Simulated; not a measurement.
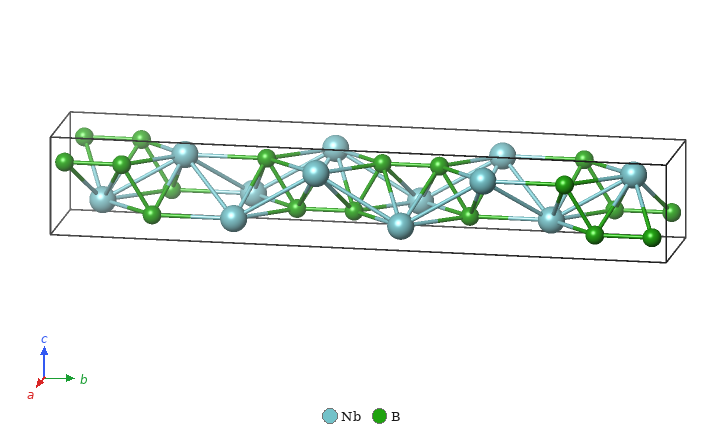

Shown here is a ball-and-stick view of the crystal, taken slightly off an axis. Atoms at the boundary of the conventional unit cell (the box) are drawn once for each face, edge or corner they touch. Cell: a = 3.31 Å, b = 19.53 Å, c = 3.13 Å, α = 90.00°, β = 90.00°, γ = 90.00°.

The starting point was a structure listed in the Materials Project. Earlier steps of the study, as a rule a relaxation of our own, may have changed the cell and positions, so they can lie some per cent off the listed ones. It went into a calculation with the program.

Characterise what is shown.

The material is Nb$_{2}$B$_{3}$. It belongs to space group Cmcm (No. 63) and has a base-centred orthorhombic lattice. With Z = 4, the cell contains 8 Nb, 12 B. The numbers of neighbours within bonding distance are Nb 15 to 18 (mean 16.5) and B 9. Some metal-metal contacts may not be counted.

The numbers come from an electronic-structure code, DFT r2SCAN, scalar-relativistic, plane waves, PAW, using plane-wave cutoff 500 eV, k-points about 0.17 Å⁻¹ apart, Gaussian smearing of 0.1 eV, no spin polarisation.

What is the electronic character?

No gap: in this calculation bands cross the Fermi level.

What charge does Bader's analysis assign to each element?

Nb +1.08 to +1.44 e; B -0.98 to -0.74 e.

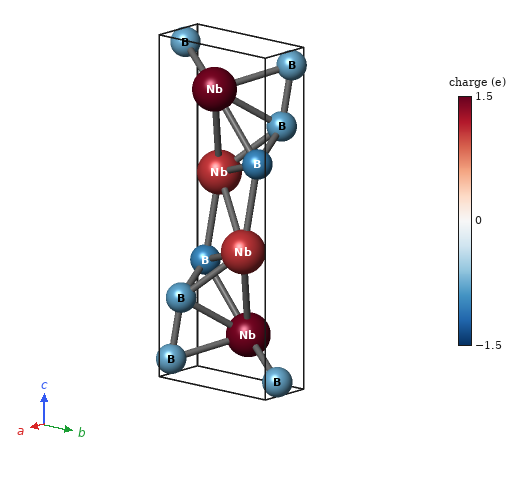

The atoms coloured by those charges. The run's cell of 10 atoms is drawn in a reduced setting, so axes and origin can differ from the first picture.

Is this an equilibrium geometry for the method given?

No. The largest force is 0.02 eV/Å. The pressure is -1.5 GPa, so the cell would contract.

Timing: the r2SCAN single point behind this (10 atoms in its input) needed 9.3 min of wall time on one thread of Arm Neoverse V2, with a peak memory of 1.9 GiB. Command: `dft run input.yaml --threads 1 --pin off --max-ram 2560MiB --backend cpu --events-out ev --progress --plain --runs-dir out`. The host was shared with other jobs. The program was a development build.
